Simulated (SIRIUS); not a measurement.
# Al: 7 runs along one coordinate

System: Al (P-1, 2 atoms in the cell).
Method: Kohn-Sham DFT of a periodic cell, PBE, dojo-sr-pbe-0.4.1-standard, no spin polarisation (SIRIUS 7.10.0).

The 7 runs differ only in the geometry, by an even scaling of the cell at fixed fractional positions. The structure derives from a Materials Project entry.

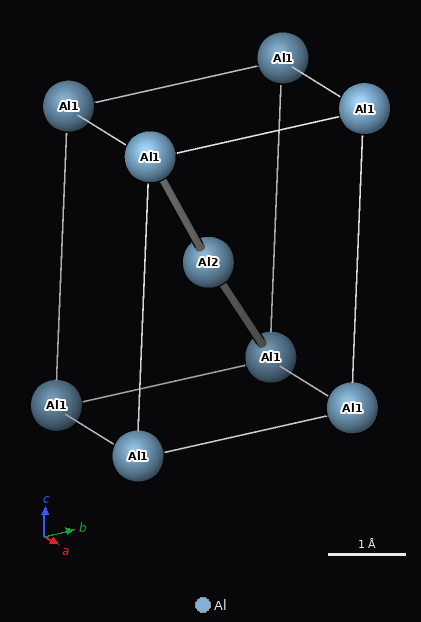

Figure 1. The structure of run 4 (ball-and-stick view of the cell of the calculation, set on other vectors, seen slightly off an axis; atoms are numbered from 1 in the order of the input). An atom can appear more than once, as a periodic image.

**Input of run 4**
```
{
  "control": {
    "processing_unit": "cpu",
    "verbosity": 2,
    "num_bands_to_print": 9,
    "print_forces": true,
    "print_stress": true
  },
  "parameters": {
    "electronic_structure_method": "pseudopotential",
    "xc_functionals": ["XC_GGA_X_PBE", "XC_GGA_C_PBE"],
    "gk_cutoff": 6.4,
    "pw_cutoff": 12.8,
    "ngridk": [10, 10, 7],
    "shiftk": [0, 0, 0],
    "smearing": "fermi_dirac",
    "smearing_width": 0.0018374661,
    "num_bands": 9,
    "num_mag_dims": 0,
    "num_dft_iter": 100,
    "energy_tol": 1e-08,
    "density_tol": 1e-06
  },
  "iterative_solver": {
    "type": "davidson",
    "min_tolerance": 1e-09,
    "tolerance_scale": [0.1, 0.25]
  },
  "mixer": {
    "type": "anderson",
    "beta": 0.7,
    "max_history": 8
  },
  "settings": {
    "tol_ne": 1e-10,
    "pseudo_grid_cutoff": 6.5
  },
  "unit_cell": {
    "lattice_vectors": [
      [-0.488079643355, 0.654470268847, 0.577448637489],
      [0.521470182597, -0.58436931475, 0.540738226104],
      [0.904285046024, 1.13357480714, 0.103491489869]
    ],
    "lattice_vectors_scale": 5.4449204753,
    "atom_coordinate_units": "lattice",
    "atom_types": ["Al"],
    "atom_files": {
      "Al": "Al.json"
    },
    "atoms": {
      "Al": [
        [0.00632718, 0.00461273, 0.00702049],
        [0.49367282, 0.49538727, 0.49297951]
      ]
    }
  }
}
```

Command:
```bash
upf_to_json Al.upf
OMP_NUM_THREADS=1 sirius.scf --input=sirius.json --output=out.json --task=0
```

Lattice vectors (Å) and fractional positions of run 4:
```
  -1.406317    1.885743    1.663819
   1.502527   -1.683760    1.558044
   2.605542    3.266201    0.298193
Al  0.006327  0.004613  0.007020
Al  0.493673  0.495387  0.492980
```

Run 3 has the same physical settings and fractional positions; its lattice vectors (Å) are:
```
  -1.396879    1.873087    1.652652
   1.492442   -1.672459    1.547587
   2.588054    3.244279    0.296192
```

**Results, with one run withheld**

| run | volume per atom (Å³) | free energy per atom, from the lowest run given (meV) | pressure (GPa) |
| --- | --- | --- | --- |
| 1 | 14.165 | 170.64 | 23.62 |
| 2 | 14.466 | 129.28 | 20.38 |
| 3 | 14.767 | ? | ? |
| 4 | 15.069 | 63.48 | 14.75 |
| 5 | 15.370 | 38.06 | 12.30 |
| 6 | 15.672 | 17.04 | 10.08 |
| 7 | 15.973 | 0.00 | 8.06 |

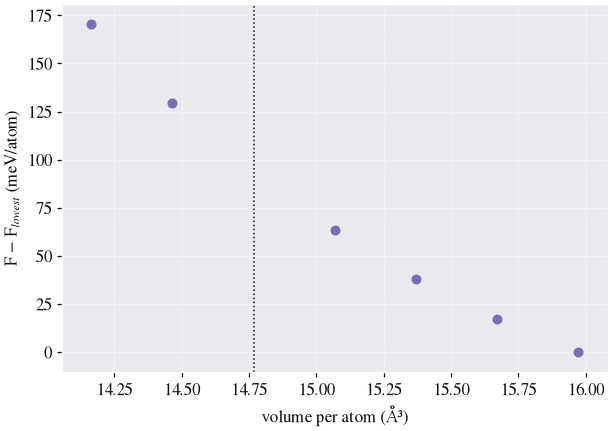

Figure 2. Free energy per atom of the runs given; the dotted line marks run 3.

Fit the runs given and predict run 3.

A cubic polynomial in V^(−2/3) (the Birch–Murnaghan form), fitted to the 6 runs given, misses them by at most 0.03 meV per atom. With x = V^(−2/3) − 0.16371 Å⁻², it reads F = 60.921 + 12530 x + 4.0766e+05 x² + 3.8991e+05 x³ (meV per atom). At run 3 it gives 93.77 meV per atom, and the run itself gives 93.73. The slope of the fit gives a pressure −dF/dV of 17.45 GPa there, and the run prints 17.44 GPa. The fit has no minimum inside this range.

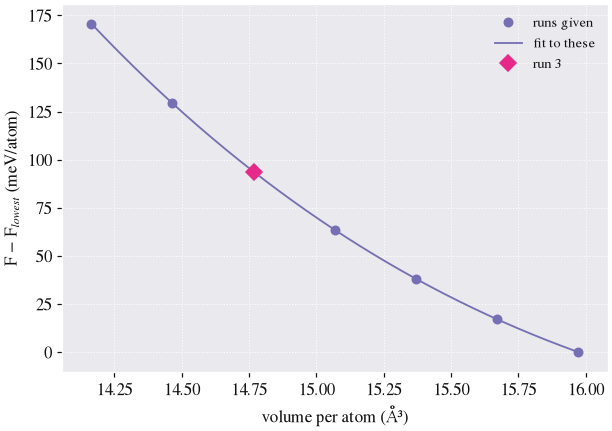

Figure 3. The fit and the withheld run.

**Some lines of the output (run 3)**
```
[...]
[find] Free energy (E-TS)             :      -4.61454702 (Ha),      -9.22909404 (Ry)
[find] Efermi                         :       0.33175447
[find] Total energy                   :      -4.61427684 (Ha),      -9.22855369 (Ry)
[find] Free energy (E-TS)             :      -4.61454723 (Ha),      -9.22909445 (Ry)
[find] Efermi                         :       0.33175469
[find] Total energy                   :      -4.61427689 (Ha),      -9.22855378 (Ry)
[find] Free energy (E-TS)             :      -4.61454727 (Ha),      -9.22909454 (Ry)
[find] Efermi                         :       0.33175484
[find] Total energy                   :      -4.61427690 (Ha),      -9.22855381 (Ry)
[find] Free energy (E-TS)             :      -4.61454728 (Ha),      -9.22909456 (Ry)
[find] Efermi                         :       0.33175481
[find] Total energy                   :      -4.61427691 (Ha),      -9.22855381 (Ry)
[find] Free energy (E-TS)             :      -4.61454728 (Ha),      -9.22909457 (Ry)
[find] Efermi                         :       0.33175483
```

Time and hardware: 7 timed runs behind this (PBE single point; inputs of 2 atoms) took 52 to 57 s of wall time each (median 55 s), on one thread of Arm Neoverse V1. The hosts were shared with other jobs, which can slow a run.
